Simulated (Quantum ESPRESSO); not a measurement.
# PbSe (Clausthalite) (Fm-3m) in Quantum ESPRESSO: single point with PBE

Aim: the single point of PbSe (Clausthalite) with PBE.

Everything below comes from runs of Quantum ESPRESSO 7.5. Logs are shortened: lines on timing, memory, paths and dates and some standing lists are left out, and cuts for length are marked.

**The experiment to reproduce.**

From “Topological crystalline insulator states in Pb(1-x)Sn(x)Se”, 2012, arxiv:1206.1705, for a bulk crystal of PbSe at 4 K: band gap 0.165 eV (direct).

The runs below are set against these values where they give the same quantity.

**1. The crystal as given**

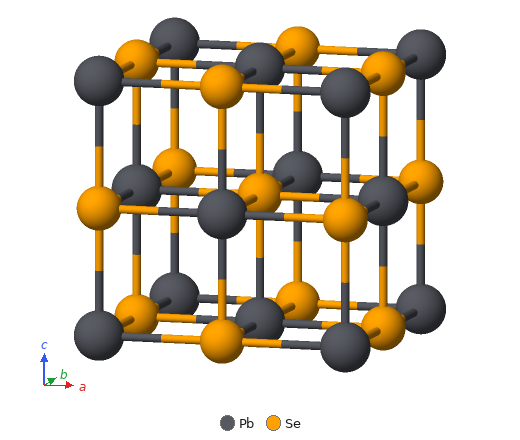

The structure, seen slightly off an axis (lead dark grey, selenium orange).

**2. Single point, PBE**

run.py

```python
import numpy as np
from ase.calculators.espresso import Espresso, EspressoProfile
from ase import Atoms

atoms = Atoms(['Pb', 'Se'],
              cell=[[0.0, 3.06065, 3.06065], [3.06065, 0.0, 3.06065], [3.06065, 3.06065, 0.0]],
              scaled_positions=[[0.0, 0.0, 0.0], [0.5, 0.5, 0.5]],
              pbc=True)

input_data = {
    'control': {'calculation': 'scf', 'prefix': 'pwscf', 'outdir': './tmp', 'tprnfor': True, 'tstress': True, 'disk_io': 'nowf'},
    'system': {'ecutwfc': 55.0, 'ecutrho': 440.0, 'nbnd': 16, 'occupations': 'smearing', 'smearing': 'fd', 'degauss': 0.00367493},
    'electrons': {'conv_thr': 4e-10, 'electron_maxstep': 120, 'mixing_beta': 0.5},
}
pseudopotentials = {'Pb': 'Pb.pbe-dn-kjpaw_psl.0.2.2.UPF', 'Se': 'Se_pbe_v1.uspp.F.UPF'}
profile = EspressoProfile(command='pw.x', pseudo_dir='pseudo')
atoms.calc = Espresso(profile=profile, input_data=input_data, pseudopotentials=pseudopotentials, kpts=(8, 8, 8), koffset=(0, 0, 0))

print(f'energy {atoms.get_potential_energy():.8f} eV')
print('forces (eV/A)')
print(np.round(atoms.get_forces(), 6))
print('stress (eV/A^3, Voigt)')
print(np.round(atoms.get_stress(), 8))
print(f'Fermi level {atoms.calc.get_fermi_level():.4f} eV')
```

Potentials or basis: SSSP 1.3 efficiency PBE.

Started as:

```
$ OMP_NUM_THREADS=1 python run.py
```

The program printed:

```text
energy -12438.86333132 eV
forces (eV/A)
[[0. 0. 0.]
 [0. 0. 0.]]
stress (eV/A^3, Voigt)
[-0.01467308 -0.01467308 -0.01467308 -0.         -0.         -0.        ]
Fermi level 8.3276 eV
```

espresso.pwi:

```text
&CONTROL
   calculation      = 'scf'
   tstress          = .true.
   tprnfor          = .true.
   outdir           = './tmp'
   prefix           = 'pwscf'
   disk_io          = 'nowf'
   pseudo_dir       = 'pseudo'
/
&SYSTEM
   nbnd             = 16
   ecutwfc          = 55.0
   ecutrho          = 440.0
   occupations      = 'smearing'
   degauss          = 0.00367493
   smearing         = 'fd'
   ntyp             = 2
   nat              = 2
   ibrav            = 0
/
&ELECTRONS
   electron_maxstep = 120
   conv_thr         = 4e-10
   mixing_beta      = 0.5
/
&IONS
/
&CELL
/
&FCP
/
&RISM
/
ATOMIC_SPECIES
Pb 207.2 Pb.pbe-dn-kjpaw_psl.0.2.2.UPF
Se 78.971 Se_pbe_v1.uspp.F.UPF

K_POINTS automatic
8 8 8  0 0 0

CELL_PARAMETERS angstrom
0.00000000000000 3.06065000000000 3.06065000000000
3.06065000000000 0.00000000000000 3.06065000000000
3.06065000000000 3.06065000000000 0.00000000000000

ATOMIC_POSITIONS angstrom
Pb 0.0000000000 0.0000000000 0.0000000000  
Se 3.0606500000 3.0606500000 3.0606500000
```

espresso.pwo:

```text
This program is part of the open-source Quantum ESPRESSO suite
     for quantum simulation of materials; please cite
         "P. Giannozzi et al., J. Phys.:Condens. Matter 21 395502 (2009);
         "P. Giannozzi et al., J. Phys.:Condens. Matter 29 465901 (2017);
         "P. Giannozzi et al., J. Chem. Phys. 152 154105 (2020);
     in publications or presentations arising from this work. More details at

Warning: card &CELL ignored
Warning: card &FCP ignored
Warning: card &RISM ignored

     file Pb.pbe-dn-kjpaw_psl.0.2.2.UPF: wavefunction(s)  6S renormalized
     Message from routine setup:
     using ibrav=0 with symmetry is DISCOURAGED, use correct ibrav instead

     Subspace diagonalization in iterative solution of the eigenvalue problem:
     a serial algorithm will be used

     G-vector sticks info
     --------------------
     sticks:   dense  smooth     PW     G-vecs:    dense   smooth      PW
     Sum        2053    1027    301                60375    21331    3479

     Using Slab Decomposition

     bravais-lattice index     =            0
     lattice parameter (alat)  =       8.1795  a.u.
     unit-cell volume          =     386.9614 (a.u.)^3
     number of atoms/cell      =            2
     number of atomic types    =            2
     number of electrons       =        20.00
     number of Kohn-Sham states=           16
     kinetic-energy cutoff     =      55.0000  Ry
     charge density cutoff     =     440.0000  Ry
     scf convergence threshold =      4.0E-10
     mixing beta               =       0.5000
     number of iterations used =            8  plain     mixing
     Exchange-correlation= SLA  PW   PBE  PBE
                           (   1   4   3   4   0   0   0)

     celldm(1)=   8.179515  celldm(2)=   0.000000  celldm(3)=   0.000000
     celldm(4)=   0.000000  celldm(5)=   0.000000  celldm(6)=   0.000000

     crystal axes: (cart. coord. in units of alat)
               a(1) = (   0.000000   0.707107   0.707107 )
               a(2) = (   0.707107   0.000000   0.707107 )
               a(3) = (   0.707107   0.707107   0.000000 )

     reciprocal axes: (cart. coord. in units 2 pi/alat)
               b(1) = ( -0.707107  0.707107  0.707107 )
               b(2) = (  0.707107 -0.707107  0.707107 )
               b(3) = (  0.707107  0.707107 -0.707107 )

     PseudoPot. # 1 for Pb read from file:
     Pb.pbe-dn-kjpaw_psl.0.2.2.UPF
     Pseudo is Projector augmented-wave + core cor, Zval = 14.0
     Generated using "atomic" code by A. Dal Corso  v.5.0.99 svn rev. 10869
     Shape of augmentation charge: PSQ
     Using radial grid of 1281 points,  6 beta functions with:
                l(1) =   0
                l(2) =   0
                l(3) =   1
                l(4) =   1
                l(5) =   2
                l(6) =   2
     Q(r) pseudized with 0 coefficients

     PseudoPot. # 2 for Se read from file:
     Se_pbe_v1.uspp.F.UPF
     Pseudo is Ultrasoft + core correction, Zval =  6.0
     Generated by new atomic code, or converted to UPF format
     Using radial grid of  877 points,  6 beta functions with:
                l(1) =   0
                l(2) =   0
                l(3) =   1
                l(4) =   1
                l(5) =   2
                l(6) =   2
     Q(r) pseudized with  8 coefficients,  rinner =    1.300   1.300   1.300
                                                       1.300   1.300

     atomic species   valence    mass     pseudopotential
     Pb               14.00   207.20000     Pb( 1.00)
     Se                6.00    78.97100     Se( 1.00)

     48 Sym. Ops., with inversion, found

   Cartesian axes

     site n.     atom                  positions (alat units)
         1        Pb     tau(   1) = (   0.0000000   0.0000000   0.0000000  )
         2        Se     tau(   2) = (   0.7071068   0.7071068   0.7071068  )

     number of k points=    29  Fermi-Dirac smearing, width (Ry)=  0.0037
                       cart. coord. in units 2pi/alat
        k(    1) = (   0.0000000   0.0000000   0.0000000), wk =   0.0039062
        k(    2) = (   0.0883883   0.0883883  -0.0883883), wk =   0.0312500
        k(    3) = (   0.1767767   0.1767767  -0.1767767), wk =   0.0312500
        k(    4) = (   0.2651650   0.2651650  -0.2651650), wk =   0.0312500
        k(    5) = (  -0.3535534  -0.3535534   0.3535534), wk =   0.0156250
        k(    6) = (   0.1767767   0.0000000   0.0000000), wk =   0.0234375
[... 21 lines left out ...]
        k(   28) = (  -0.7071068   0.1767767   0.0000000), wk =   0.0468750
        k(   29) = (  -0.7071068   0.3535534   0.0000000), wk =   0.0234375

     Dense  grid:    60375 G-vectors     FFT dimensions: (  60,  60,  60)

     Smooth grid:    21331 G-vectors     FFT dimensions: (  40,  40,  40)

     Initial potential from superposition of free atoms

     starting charge      19.9976, renormalised to      20.0000
     Starting wfcs are   13 randomized atomic wfcs +    3 random wfcs
     Checking if some PAW data can be deallocated...

     Self-consistent Calculation

     iteration #  1     ecut=    55.00 Ry     beta= 0.50
     Davidson diagonalization with overlap
     ethr =  1.00E-02,  avg # of iterations =  5.5

     Threshold (ethr) on eigenvalues was too large:
     Diagonalizing with lowered threshold

     Davidson diagonalization with overlap
     ethr =  4.11E-04,  avg # of iterations =  3.9

     total energy              =    -914.21288177 Ry
     estimated scf accuracy    <       0.08020159 Ry
[... 57 lines left out ...]
     iteration # 10     ecut=    55.00 Ry     beta= 0.50
     Davidson diagonalization with overlap
     ethr =  2.45E-12,  avg # of iterations =  3.1

     End of self-consistent calculation

          k = 0.0000 0.0000 0.0000 (  2685 PWs)   bands (ev):

    -8.6626  -8.6626  -8.6626  -8.6579  -8.6579  -5.4148   1.8695   6.3127
     6.3127   6.3127  12.8912  12.8912  12.8912  14.7066  14.7066  14.7066

          k = 0.0884 0.0884-0.0884 (  2698 PWs)   bands (ev):
[... 16 lines left out ...]
    -8.6829  -8.6829  -8.6596  -8.6288  -8.6288  -4.3482  -0.6283   6.7129
     6.7129   8.1792   8.4760   9.8779   9.8779  16.7350  18.4353  18.4750

          k = 0.1768 0.0000 0.0000 (  2693 PWs)   bands (ev):

    -8.6680  -8.6653  -8.6564  -8.6564  -8.6551  -5.2552   1.4220   6.0870
     6.0870   7.0914  10.8369  12.7477  12.7477  13.7789  15.7075  15.7075

          k = 0.2652 0.0884-0.0884 (  2662 PWs)   bands (ev):
[... 21 lines left out ...]
    -8.6774  -8.6742  -8.6590  -8.6452  -8.6383  -4.7423   0.2657   5.5243
     6.7932   7.7301   9.3910  10.3067  12.0696  15.1018  15.8237  17.6767

          k = 0.0000-0.1768 0.1768 (  2673 PWs)   bands (ev):

    -8.6669  -8.6663  -8.6617  -8.6556  -8.6470  -5.1067   1.0034   5.8339
     6.6460   7.1775  10.5497  11.1365  12.4567  14.7519  15.1069  16.2041

          k = 0.3536 0.0000 0.0000 (  2682 PWs)   bands (ev):

    -8.7057  -8.6716  -8.6484  -8.6409  -8.6409  -4.8065   0.8011   5.5821
     5.5821   6.5474  10.5811  12.7391  12.9457  12.9457  17.8143  17.9372

          k = 0.4419 0.0884-0.0884 (  2664 PWs)   bands (ev):
[... 11 lines left out ...]
    -8.7188  -8.6671  -8.6519  -8.6406  -8.6299  -4.1340  -0.2244   4.3333
     6.0473   6.6230  10.3757  11.0091  12.8514  15.6581  17.0995  17.4490

          k = 0.0000-0.3536 0.3536 (  2650 PWs)   bands (ev):

    -8.6966  -8.6721  -8.6518  -8.6406  -8.6392  -4.3961  -0.0602   4.6674
     6.5718   7.4125   9.5668  10.3571  12.6436  16.2211  16.3242  17.7358

          k = 0.5303 0.0000 0.0000 (  2658 PWs)   bands (ev):

    -8.7592  -8.6780  -8.6416  -8.6248  -8.6248  -4.2488   0.6255   4.3133
     5.1266   5.1266  12.0951  12.8924  13.4815  13.4815  18.8192  18.9380

          k =-0.0884-0.6187 0.6187 (  2666 PWs)   bands (ev):

    -8.7693  -8.6756  -8.6442  -8.6230  -8.6207  -4.0398   0.5043   3.5992
     5.1258   5.2435  12.0603  13.1850  13.3134  13.8544  19.5941  19.7379

          k = 0.0000-0.5303 0.5303 (  2654 PWs)   bands (ev):

    -8.7521  -8.6646  -8.6536  -8.6303  -8.6239  -3.9891   0.1336   3.6031
     5.4565   5.7844  11.5814  12.1912  13.6357  14.0138  18.3813  18.4984

          k =-0.7071 0.0000 0.0000 (  2698 PWs)   bands (ev):

    -8.7851  -8.6807  -8.6389  -8.6180  -8.6180  -3.9789   0.7890   3.1960
     4.9502   4.9502  11.8794  13.7934  13.7934  14.2379  19.5180  19.8306

          k = 0.3536 0.1768 0.0000 (  2673 PWs)   bands (ev):

    -8.6975  -8.6650  -8.6613  -8.6414  -8.6367  -4.6938   0.4221   5.2846
     6.2097   6.9664  10.1224  11.3199  12.4267  14.1592  17.1122  17.7454

          k =-0.2652-0.4419 0.6187 (  2666 PWs)   bands (ev):
[... 16 lines left out ...]
    -8.7449  -8.6612  -8.6568  -8.6376  -8.6214  -4.0163   0.0780   3.9666
     4.6189   6.8226  10.5788  12.6047  13.2429  14.7583  17.0331  19.8669

          k = 0.0000-0.3536 0.5303 (  2668 PWs)   bands (ev):

    -8.7300  -8.6643  -8.6497  -8.6460  -8.6253  -4.0779  -0.0617   4.1464
     4.9513   7.3328   9.8542  12.2060  13.0064  15.9267  16.0092  18.8798

          k =-0.7071 0.1768 0.0000 (  2658 PWs)   bands (ev):

    -8.7686  -8.6719  -8.6470  -8.6276  -8.6179  -3.9644   0.4398   3.4006
     4.6185   5.9451  12.0063  12.3088  13.9116  14.3157  18.3390  19.7956

          k =-0.7071 0.3536 0.0000 (  2656 PWs)   bands (ev):

    -8.7491  -8.6581  -8.6502  -8.6502  -8.6179  -3.9491   0.1561   3.9508
     3.9508   7.3895  10.0670  13.1498  13.1498  15.9176  15.9176  20.0405

     the Fermi energy is     8.3276 ev

!    total energy              =    -914.23967210 Ry
     estimated scf accuracy    <          5.9E-12 Ry
     smearing contrib. (-TS)   =      -0.00002247 Ry
     internal energy E=F+TS    =    -914.23964963 Ry

     The total energy is F=E-TS. E is the sum of the following terms:
     one-electron contribution =     -36.83441710 Ry
     hartree contribution      =      32.88097591 Ry
     xc contribution           =     -74.06470108 Ry
     ewald contribution        =    -107.78080368 Ry
     one-center paw contrib.   =    -728.44070367 Ry

     convergence has been achieved in  10 iterations

     Forces acting on atoms (cartesian axes, Ry/au):

     atom    1 type  1   force =     0.00000000    0.00000000    0.00000000
     atom    2 type  2   force =     0.00000000    0.00000000    0.00000000

     Total force =     0.000000     Total SCF correction =     0.000000

     Computing stress (Cartesian axis) and pressure

          total   stress  (Ry/bohr**3)                   (kbar)     P=       23.51
   0.00015981   0.00000000   0.00000000           23.51        0.00        0.00
   0.00000000   0.00015981   0.00000000            0.00       23.51        0.00
   0.00000000   0.00000000   0.00015981            0.00        0.00       23.51

=------------------------------------------------------------------------------=
   JOB DONE.
=------------------------------------------------------------------------------=
```

It took 28 s on 1 thread of AMD EPYC 9R45 (Zen 5), shared host; peak memory 0.29 GiB.

What came out:

* Free energy: -12438.8644 eV
* Pressure: 2.4 GPa
* Band gap on the k mesh: 0.30 eV, direct

Caveat: spin-orbit coupling is left out, which moves the levels of the heavy elements.

**3. How close it comes**

Step 2. Against the measured gap of PbSe, 0.165 eV (direct; 4 K; quoted in “Topological crystalline insulator states in Pb(1-x)Sn(x)Se”, 2012, arxiv:1206.1705), the calculated 0.30 eV is off by +0.13 eV. Spin-orbit coupling on Pb, Se is left out. The value is that of PBE on a finite k mesh, which can miss the band edges, without temperature or zero-point motion.
